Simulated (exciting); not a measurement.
## Te: 7 runs along one coordinate

System: Te (R-3m, 1 atom in the cell).
Method: Kohn-Sham DFT of a periodic cell, PBE, all-electron LAPW+lo, shipped species files, no spin polarisation (exciting sodium).

The 7 runs differ only in the geometry, by an even scaling of the cell at fixed fractional positions. The structure derives from a Materials Project entry.

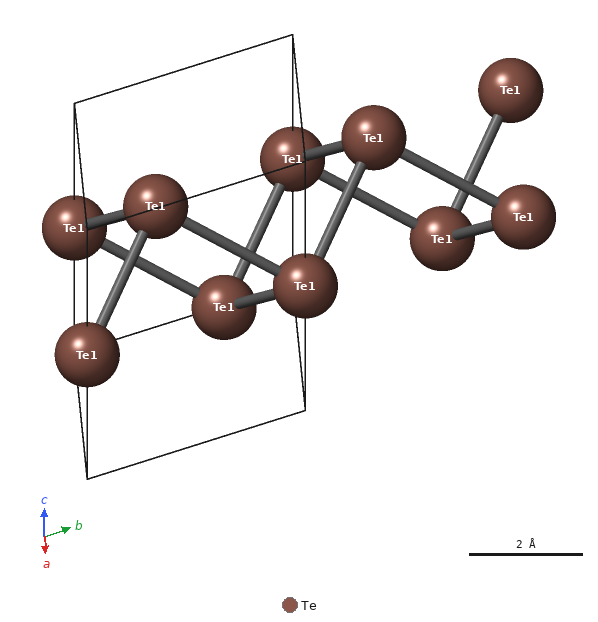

Figure 1. The structure of run 4 (ball-and-stick view of the cell 3 times as large as that of the calculation, set on its symmetry axes, repeated 1 × 2 × 1, seen at an oblique angle; atoms are numbered from 1 in the order of the input).

**Input of run 4**
```
<input>
  <title>Te</title>
  <structure speciespath="./" tshift="false">
    <crystal scale="1">
      <basevect>4.357527677288 2.515819777515 3.195439389793</basevect>
      <basevect>-4.357527677288 2.515819777515 3.195439389793</basevect>
      <basevect>0.000000000000 -5.031639555030 3.195439389793</basevect>
    </crystal>
    <species speciesfile="Te.xml" rmt="2.3">
      <atom coord="0.500000000000 0.500000000000 0.500000000000"/>
    </species>
  </structure>
  <groundstate do="fromscratch" ngridk="9 9 9" rgkmax="9" gmaxvr="14" lmaxapw="10" lmaxmat="10" lmaxvr="8" xctype="GGA_PBE" stype="Fermi Dirac" swidth="0.00183747" nempty="8" ValenceRelativity="iora*" epsengy="1e-05" epspot="1e-05" maxscl="60" tforce="true" outputlevel="normal"/>
</input>
```

Command:
```bash
OMP_NUM_THREADS=1 exciting_smp
```

Lattice vectors (Å) and fractional positions of run 4:
```
   2.305904    1.331314    1.690954
  -2.305904    1.331314    1.690954
   0.000000   -2.662629    1.690954
Te  0.500000  0.500000  0.500000
```

Run 3 has the same physical settings and fractional positions; its lattice vectors (Å) are:
```
   2.290428    1.322379    1.679605
  -2.290428    1.322379    1.679605
   0.000000   -2.644758    1.679605
```

**Results, with one run withheld**

| run | volume per atom (Å³) | free energy per atom, from the lowest run given (meV) |
| --- | --- | --- |
| 1 | 29.277 | 64.66 |
| 2 | 29.900 | 40.83 |
| 3 | 30.523 | ? |
| 4 | 31.146 | 10.62 |
| 5 | 31.769 | 3.07 |
| 6 | 32.392 | 0.00 |
| 7 | 33.015 | 0.34 |

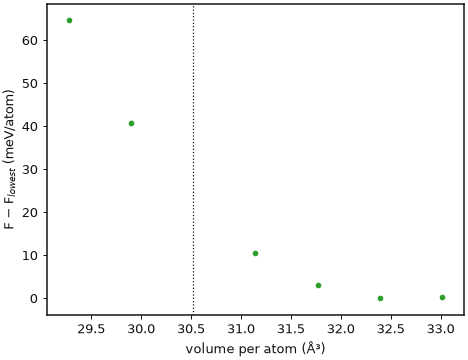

Figure 2. Free energy per atom of the runs given; the dotted line marks run 3.

Fit the runs given and predict run 3.

A cubic polynomial in V^(−2/3) (the Birch–Murnaghan form), fitted to the 6 runs given, misses them by at most 0.13 meV per atom. With x = V^(−2/3) − 0.10089 Å⁻², it reads F = 9.748 + 6985.2 x + 1.2311e+06 x² + 8.038e+06 x³ (meV per atom). At run 3 it gives 23.00 meV per atom, and the run itself gives 22.87. The fit has its minimum at 32.611 Å³ per atom, where V d²F/dV² gives 48.7 GPa. Cell shape and fractional positions are held, so this is the stiffness under even scaling; the relaxed bulk modulus wasn't computed.

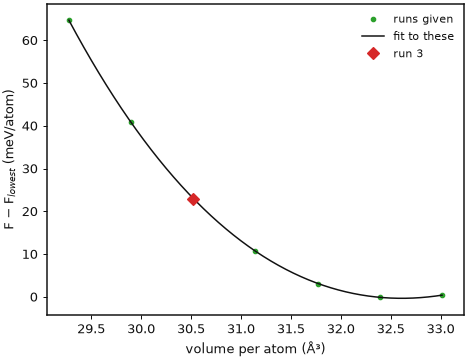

Figure 3. The fit and the withheld run.

**Some lines of the output (run 3)**
```
[...]
 Total energy                               :     -6796.90587041
 Fermi energy                               :         0.25648214
 DOS at Fermi energy (states/Ha/cell)       :        18.88360342
 Absolute change in total energy   (target) :  0.598011E-03  ( 0.100000E-04)
 Total energy                               :     -6796.90587242
 Fermi energy                               :         0.25648219
 DOS at Fermi energy (states/Ha/cell)       :        18.88359503
 Absolute change in total energy   (target) :  0.201101E-05  ( 0.100000E-04)
 Total energy                               :     -6796.90586380
 Fermi energy                               :         0.25648218
 DOS at Fermi energy (states/Ha/cell)       :        18.88360301
 Absolute change in total energy   (target) :  0.862447E-05  ( 0.100000E-04)
 Total energy                               :     -6796.90586446
 DOS at Fermi energy (states/Ha/cell)       :        18.88360263
```

Wall times: PBE single point, 55 s; PBE equation of state (6 runs), 46 to 59 s each. They ran on one thread of Arm Neoverse V1. Each time covers all that its run computed. The hosts were shared with other jobs, which can slow a run.
